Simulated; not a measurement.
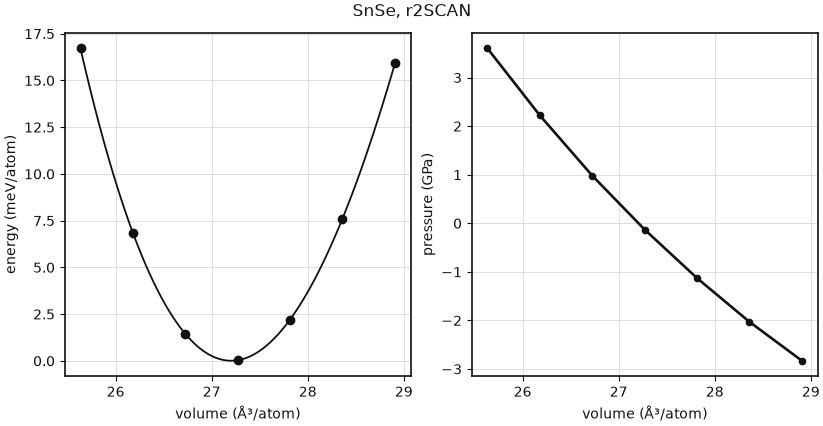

The picture above shows the energy and pressure against volume for SnSe, space group Fm-3m (No. 225).

Starting cell:
```xyz
2
Lattice="0.0000 3.0100 3.0100 3.0100 0.0000 3.0100 3.0100 3.0100 0.0000" Properties=species:S:1:pos:R:3 pbc="T T T"
Sn    0.0000    0.0000    0.0000
Se    3.0100    3.0100    3.0100
```

Computed with an electronic-structure code: plane-wave DFT, no spin polarisation; energies at scaled volumes of the given cell, shape and fractions fixed, counted from the fit's minimum, third-order Birch-Murnaghan fit. Level: r2SCAN.

```json
{"setting": "k mesh", "value": "8×8×8"}
{"setting": "occupations", "value": "Fermi–Dirac"}
{"setting": "smearing width", "value": "0.05 eV"}
{"setting": "potentials", "value": "built-in PAW"}
{"setting": "wave cutoff", "value": "500 eV"}
{"setting": "density cutoff", "value": "2000 eV"}
```

Give the fitted equation-of-state parameters.

A third-order Birch–Murnaghan fit gives V0 = 27.20 Å³/atom, B0 = 53.2 GPa and B′ = 4.4.

What does the pressure do across the range?

It falls from 3.60 GPa at volume 25.63 Å³/atom to −2.83 GPa at 28.91 Å³/atom, and changes sign near 27.21 Å³/atom.

Timing: the r2SCAN equation of state behind this (2 atoms in its input) needed 20 s on 2 threads of Arm Neoverse V2. The host was shared, and the program was a development build.
